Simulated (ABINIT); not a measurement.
## Geometry relaxation, with input and output: Cd2SeS (part 5 of 5)

Continued. System: Cd2SeS (P3m1, 4 atoms in the cell). Method: Kohn-Sham DFT of a periodic cell, r2SCAN, JTH PAW PBE v2.0, no spin polarisation (ABINIT 10.8.3); cutoff 707.5 eV, 4×4×2 k-mesh, fermi-dirac of 0.05 eV. The structure derives from a Materials Project entry.

Geometry of the input (Å; fractional positions):
```
4.2977  0.0000  0.0000
-2.1488  3.7219  0.0000
0.0000  0.0000  7.0079
Cd 0.3333  0.6667  0.0096
Cd 0.0000  0.0000  0.4902
Se 0.3333  0.6667  0.6257
S  0.0000  0.0000  0.1224
```

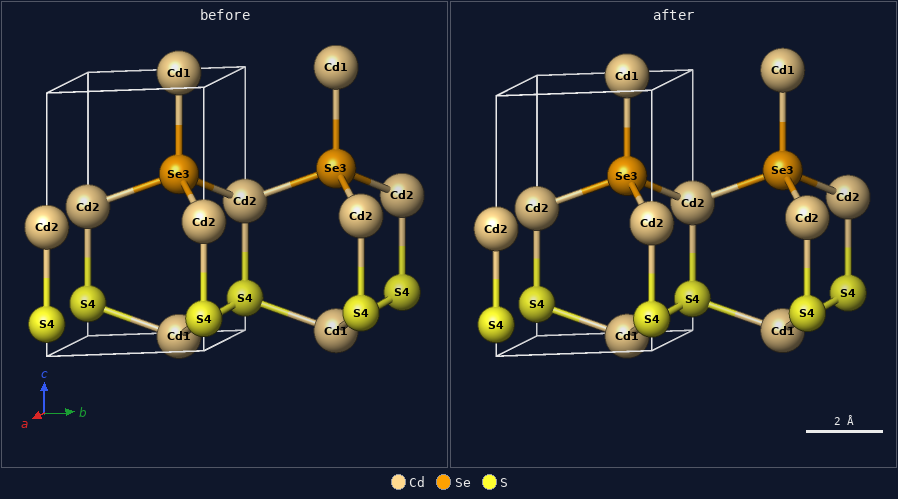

**Figure 1.** Before (left) and after (right) the relaxation, at one scale (ball-and-stick view of the cell of the calculation, repeated 1 × 2 × 1, seen slightly off an axis). The largest moves relative to the cell, 0.005 Å, are those of Cd1, Cd2, Se3 and S4. Largest moves by element: Cd 0.005 Å, S 0.005 Å, Se 0.005 Å. The drawn cell changes as follows: a = b 4.298 → 4.256 Å (−1.0 %), c 7.008 → 6.925 Å (−1.2 %); the volume changes by −3.1 %. Among the contacts that change: Cd1–Se3 2.690 → 2.659 Å, Cd2–S4 2.578 → 2.548 Å, Cd1–S4 2.604 → 2.575 Å, Cd2–Se3 2.657 → 2.634 Å. The space group stays P3m1 (No. 156). The energy falls by 4.6 meV per atom in 6 geometry steps. Largest force component: 0.027 eV/Å at the start, 0.0036 eV/Å at the end. (Atoms are counted from 1 in the order of the input.)

## Results in brief

```csv
quantity,value
outcome,converged
space group (tolerance 0.01 Å),P3m1 (156)
electrons treated,36
free energy,−1777.3018 eV
Fermi energy,2.675 eV
gap on the k-point mesh,1.18 eV
pressure,0.00 GPa
final volume,108.65 Å³
largest force (length of the vector) at the end,0.004 eV/Å
final cell,"a = 4.256 Å, b = 4.256 Å, c = 6.925 Å, α = 90.00°, β = 90.00°, γ = 120.00°"
hardware,"4 threads of Arm Neoverse V2, 24 GiB of memory available, shared host"
wall time,4.4 min (CPU time 18 min)
peak memory,1.1 GiB
```
